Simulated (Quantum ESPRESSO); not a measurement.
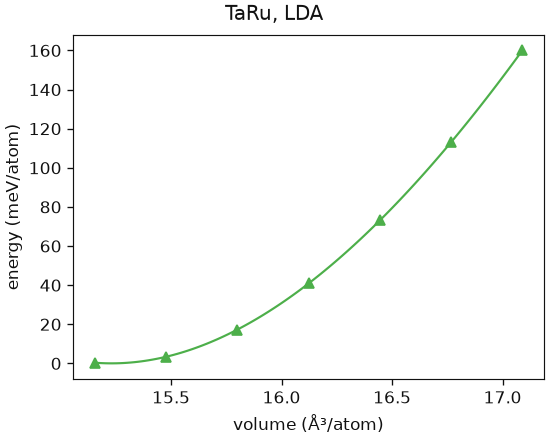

The figure shows the energy against volume for TaRu, space group Cmmm (No. 65).

The given structure:
```
Ta Ru
1.0
     1.65412   -2.34161    0.00000
     1.65412    2.34161    0.00000
     0.00000    0.00000    4.16242
Ta Ru
1 1
Direct
  0.50000 0.50000 0.50000
  0.00000 0.00000 0.00000
```

Computed with Quantum ESPRESSO 7.5: plane-wave DFT, no spin polarisation; energies at scaled volumes of the given cell, shape and fractions fixed, counted from the fit's minimum, third-order Birch-Murnaghan fit. Level: LDA.

```csv
setting,value
k mesh,10×10×7
occupations,Fermi–Dirac
smearing width,0.05 eV
potentials,GBRV 1.5 LDA
wave cutoff,761.9 eV
density cutoff,6095 eV
```

From this curve and the settings, what does the calculation give for the pressure at the same points?

The pressure falls from 1.33 GPa at volume 15.15 Å³/atom to −24.96 GPa at 17.09 Å³/atom, and changes sign near 15.23 Å³/atom.

```csv
volume (Å³/atom),pressure (GPa)
15.15,1.33
15.48,-4.39
15.80,-9.49
16.12,-14.04
16.44,-18.11
16.77,-21.73
17.09,-24.96
```

Caveats: the atomic fractions, and in a volume scan the shape, are frozen while scaling, which makes layered, chain and framework solids too stiff.

Time and hardware: the LDA equation of state behind this (2 atoms in its input) took 4.2 min of wall time on 2 MPI ranks of Arm Neoverse V1. The command was `OMP_NUM_THREADS=1 mpirun -n 2 pw.x -nk 2 -in pw.in > pw.out`. The host was shared with other jobs, which can slow a run.
